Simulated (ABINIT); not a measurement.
# Ti (Fm-3m) in ABINIT: reference runs

How does Ti come out in PBEsol? The cell is run as given and disturbed.

Program: ABINIT 10.8.3 (patched build). These are calculated values, not measurements. Logs are shortened: lines on timing, memory, paths and dates and some standing lists are left out, and cuts for length are marked. The log counts tension as positive stress, the text compression.

## 1. The structure

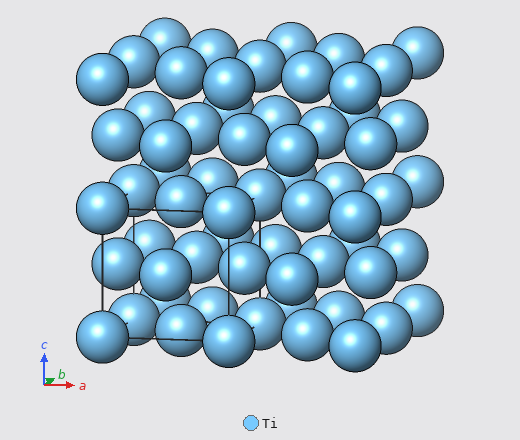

The structure, seen slightly off an axis (titanium blue).

This isn't the form of Ti at room conditions, which is hcp.

## 2. Single point, PBEsol

File run.abi:

```
pp_dirpath "./"
pseudos "Ti.upf"

acell 2.8708535316 2.8708535316 2.8708535316 Angstrom
rprim
     0.0000000000     0.7071067812     0.7071067812
     0.7071067812     0.0000000000     0.7071067812
     0.7071067812     0.7071067812     0.0000000000
ntypat 1
znucl 22
natom 1
typat 1
xred
     0.0000000000     0.0000000000     0.0000000000

ecut 42.0

kptopt 1
ngkpt 11 11 11
nshiftk 1
shiftk 0.0 0.0 0.0

ixc -116133

nband 10
occopt 3
tsmear 0.00183747

nstep 100
tolvrs 1.0e-10

iomode 3
prtwf 0
prtden 0
prteig 0
prtebands 0
enunit 2
```

Potentials or basis: PseudoDojo NC SR PBEsol v0.4.1 standard.

Launch:

```bash
> abinit run.abi > log 2>&1
```

run.abo:

```text
.Version 10.8.3 of ABINIT
 Symmetries : space group Fm -3 m (#225); Bravais cF (face-center cubic)
================================================================================
 Values of the parameters that define the memory need of the present run
     intxc =       0    ionmov =       0      iscf =       7    lmnmax =       6
     lnmax =       6     mgfft =      32  mpssoang =       3    mqgrid =    3001
     natom =       1  nloc_mem =       1    nspden =       1   nspinor =       1
    nsppol =       1      nsym =      48    n1xccc =    2501    ntypat =       1
    occopt =       3   xclevel =       2
       mpw =        1480          nfft =       32768          nkpt =          56
================================================================================
================================================================================

--------------------------------------------------------------------------------
------------- Echo of variables that govern the present computation ------------
--------------------------------------------------------------------------------
 -outvars: echo values of preprocessed input variables --------
            acell      5.4251269223E+00  5.4251269223E+00  5.4251269223E+00 Bohr
              amu      4.78800000E+01
             ecut      4.20000000E+01 Hartree
           enunit           2
                       outvar_i_n : Printing only first  50 k-points.
              ixc     -116133
                       outvar_i_n : Printing only first  50 k-points.
         kptrlatt       11    0    0      0   11    0      0    0   11
          kptrlen      5.96763961E+01
            natom           1
            nband          10
            ngfft          32      32      32
             nkpt          56
            nstep         100
             nsym          48
           ntypat           1
                       prtocc : prtvol=0, do not print more k-points.
           occopt           3
           prtden           0
        prtebands           0
           prteig           0
            prtwf           0
            rprim      0.0000000000E+00  7.0710678120E-01  7.0710678120E-01
                       7.0710678120E-01  0.0000000000E+00  7.0710678120E-01
                       7.0710678120E-01  7.0710678120E-01  0.0000000000E+00
          spgroup         225
           tolvrs      1.00000000E-10
           tsmear      1.83747000E-03 Hartree
            typat      1
                       outvars : Printing only first  50 k-points.
            znucl       22.00000

================================================================================

 chkinp: Checking input parameters for consistency.

================================================================================
== DATASET  1 ==================================================================

--- !DatasetInfo
iteration_state: {dtset: 1, }
dimensions: {natom: 1, nkpt: 56, mband: 10, nsppol: 1, nspinor: 1, nspden: 1, mpw: 1480, }
cutoff_energies: {ecut:  42.0, pawecutdg:  -1.0, }
electrons: {nelect:   1.20000000E+01, charge:   0.00000000E+00, occopt:   3.00000000E+00, tsmear:   1.83747000E-03, }
meta: {optdriver: 0, ionmov: 0, optcell: 0, iscf: 7, paral_kgb: 0, }
...

 Real(R)+Recip(G) space primitive vectors, cartesian coordinates (Bohr,Bohr^-1):
 R(1)=  0.0000000  3.8361440  3.8361440  G(1)= -0.1303392  0.1303392  0.1303392
 R(2)=  3.8361440  0.0000000  3.8361440  G(2)=  0.1303392 -0.1303392  0.1303392
 R(3)=  3.8361440  3.8361440  0.0000000  G(3)=  0.1303392  0.1303392 -0.1303392
 Unit cell volume ucvol=  1.1290540E+02 bohr^3
 Angles (23,13,12)=  6.00000000E+01  6.00000000E+01  6.00000000E+01 degrees

 getcut: wavevector=  0.0000  0.0000  0.0000  ngfft=  32  32  32
         ecut(hartree)=     42.000   => boxcut(ratio)=   2.02186

--- Pseudopotential description ------------------------------------------------
- pspini: atom type   1  psp file is ./Ti.upf
12 -116133 2 -1 1586                          pspcod,pspxc,lmax,lloc,mmax
     nproj     2     2     2

   1.77230422E+02                                ecore*ucvol(ha*bohr**3)
--------------------------------------------------------------------------------

================================================================================

--- !BeginCycle
iteration_state: {dtset: 1, }
solver: {iscf: 7, nstep: 100, nline: 4, wfoptalg: 0, }
tolerances: {tolvrs: 1.00E-10, }
...

     iter   Etot(hartree)      deltaE(h)  residm     vres2
 ETOT  1  -59.257893137120    -5.926E+01 2.673E-01 5.219E+01
 ETOT  2  -59.288976601636    -3.108E-02 5.651E-02 4.258E+01
 ETOT  3  -59.299067443373    -1.009E-02 5.744E-03 1.217E-01
 ETOT  4  -59.299095674122    -2.823E-05 7.222E-04 1.089E-02
 ETOT  5  -59.299097893237    -2.219E-06 2.118E-04 5.525E-05
 ETOT  6  -59.299097908688    -1.545E-08 1.710E-04 3.760E-08
 ETOT  7  -59.299097908720    -3.198E-11 5.365E-05 1.754E-08
 ETOT  8  -59.299097908723    -3.510E-12 4.033E-05 5.091E-12

 At SCF step    8       vres2   =  5.09E-12 < tolvrs=  1.00E-10 =>converged.

 Cartesian components of stress tensor (hartree/bohr^3)
  sigma(1 1)=  1.60852828E-05  sigma(3 2)=  0.00000000E+00
  sigma(2 2)=  1.60852828E-05  sigma(3 1)=  0.00000000E+00
  sigma(3 3)=  1.60852828E-05  sigma(2 1)=  0.00000000E+00

--- !ResultsGS
iteration_state: {dtset: 1, }
comment   : Summary of ground state results
lattice_vectors:
- [  0.0000000,   3.8361440,   3.8361440, ]
- [  3.8361440,   0.0000000,   3.8361440, ]
- [  3.8361440,   3.8361440,   0.0000000, ]
lattice_lengths: [   5.42513,    5.42513,    5.42513, ]
lattice_angles: [ 60.000,  60.000,  60.000, ] # degrees, (23, 13, 12)
lattice_volume:   1.1290540E+02
convergence: {deltae: -3.510E-12, res2:  5.091E-12, residm:  4.033E-05, diffor: null, }
etotal    :  -5.92990979E+01
entropy   :   0.00000000E+00
fermie    :   3.75129926E-01
cartesian_stress_tensor: # hartree/bohr^3
- [  1.60852828E-05,   0.00000000E+00,   0.00000000E+00, ]
- [  0.00000000E+00,   1.60852828E-05,   0.00000000E+00, ]
- [  0.00000000E+00,   0.00000000E+00,   1.60852828E-05, ]
pressure_GPa:  -4.7325E-01
xred      :
- [  0.0000E+00,   0.0000E+00,   0.0000E+00, Ti]
cartesian_forces: # hartree/bohr
- [ -0.00000000E+00,  -0.00000000E+00,  -0.00000000E+00, ]
force_length_stats: {min:   0.00000000E+00, max:   0.00000000E+00, mean:   0.00000000E+00, }
...

 Integrated electronic density in atomic spheres:
 ------------------------------------------------
 Atom  Sphere_radius  Integrated_density
    1        2.00000          9.55719782
================================================================================

 ----iterations are completed or convergence reached----

 Mean square residual over all n,k,spin=   89.046E-09; max=  40.332E-06
 reduced coordinates (array xred) for    1 atoms
       0.000000000000      0.000000000000      0.000000000000
 rms dE/dt=  0.0000E+00; max dE/dt=  0.0000E+00; dE/dt below (all hartree)
    1       0.000000000000      0.000000000000      0.000000000000

 cartesian coordinates (angstrom) at end:
    1      0.00000000000000     0.00000000000000     0.00000000000000

 cartesian forces (hartree/bohr) at end:
    1     -0.00000000000000    -0.00000000000000    -0.00000000000000
 frms,max,avg= 0.0000000E+00 0.0000000E+00   0.000E+00  0.000E+00  0.000E+00 h/b

 cartesian forces (eV/Angstrom) at end:
    1     -0.00000000000000    -0.00000000000000    -0.00000000000000
 frms,max,avg= 0.0000000E+00 0.0000000E+00   0.000E+00  0.000E+00  0.000E+00 e/A
 length scales=  5.425126922319  5.425126922319  5.425126922319 bohr
              =  2.870853531600  2.870853531600  2.870853531600 angstroms
 Fermi (or HOMO) energy (hartree) =   0.37513   Average Vxc (hartree)=  -0.43790
 Eigenvalues (hartree) for nkpt=  56  k points:
 kpt#   1, nband= 10, wtk=  0.00075, kpt=  0.0000  0.0000  0.0000 (reduced coord)
  -1.69653   -0.81189   -0.81189   -0.81189    0.14853    0.40878    0.40878    0.40878
   0.47180    0.47180
      occupation numbers for kpt#   1
   2.00000    2.00000    2.00000    2.00000    2.00000    0.00000    0.00000    0.00000
   0.00000    0.00000
 prteigrs : prtvol=0 or 1, do not print more k-points.

 Fermi (or HOMO) energy (eV) =  10.20781   Average Vxc (eV)= -11.91585
 Eigenvalues (   eV  ) for nkpt=  56  k points:
 kpt#   1, nband= 10, wtk=  0.00075, kpt=  0.0000  0.0000  0.0000 (reduced coord)
 -46.16481  -22.09270  -22.09270  -22.09270    4.04163   11.12348   11.12348   11.12348
  12.83822   12.83822
 prteigrs : prtvol=0 or 1, do not print more k-points.

--- !EnergyTerms
iteration_state     : {dtset: 1, }
comment             : Components of total free energy in Hartree
kinetic             :  2.35045739401592E+01
hartree             :  1.18313601195287E+01
xc                  : -8.64950634093355E+00
Ewald energy        : -4.30262871087557E+01
psp_core            :  1.56972494491579E+00
local_psp           : -4.49808027600541E+01
non_local_psp       :  4.52251332027006E-01
internal            : -5.92986858731126E+01
'-kT*entropy'       : -4.12035610723910E-04
total_energy        : -5.92990979087233E+01
total_energy_eV     : -1.61361065723251E+03
band_energy         : -7.06260031147287E+00
...

 Cartesian components of stress tensor (hartree/bohr^3)
  sigma(1 1)=  1.60852828E-05  sigma(3 2)=  0.00000000E+00
  sigma(2 2)=  1.60852828E-05  sigma(3 1)=  0.00000000E+00
  sigma(3 3)=  1.60852828E-05  sigma(2 1)=  0.00000000E+00

-Cartesian components of stress tensor (GPa)         [Pressure= -4.7325E-01 GPa]
- sigma(1 1)=  4.73245358E-01  sigma(3 2)=  0.00000000E+00
- sigma(2 2)=  4.73245358E-01  sigma(3 1)=  0.00000000E+00
- sigma(3 3)=  4.73245358E-01  sigma(2 1)=  0.00000000E+00

== END DATASET(S) ==============================================================
================================================================================

 -outvars: echo values of variables after computation  --------
            acell      5.4251269223E+00  5.4251269223E+00  5.4251269223E+00 Bohr
           etotal     -5.9299097909E+01
            fcart     -0.0000000000E+00 -0.0000000000E+00 -0.0000000000E+00
            rprim      0.0000000000E+00  7.0710678120E-01  7.0710678120E-01
                       7.0710678120E-01  0.0000000000E+00  7.0710678120E-01
                       7.0710678120E-01  7.0710678120E-01  0.0000000000E+00
           strten      1.6085282772E-05  1.6085282772E-05  1.6085282772E-05
                       0.0000000000E+00  0.0000000000E+00  0.0000000000E+00
 Calculation completed.
```

It took 15 s on 1 thread of Arm Neoverse V2, shared host; peak memory 0.07 GiB.

Results:

```yaml
Free_energy: -1613.6107 eV
Pressure: -0.5 GPa
Band_gap_on_the_k_mesh: none (metal or under the smearing width)
Valence_electrons_inside_the_program's_atomic_spheres: Ti 9.56 (radii [1.0584] Å)
```

(Part 1 of 2 ends here.)
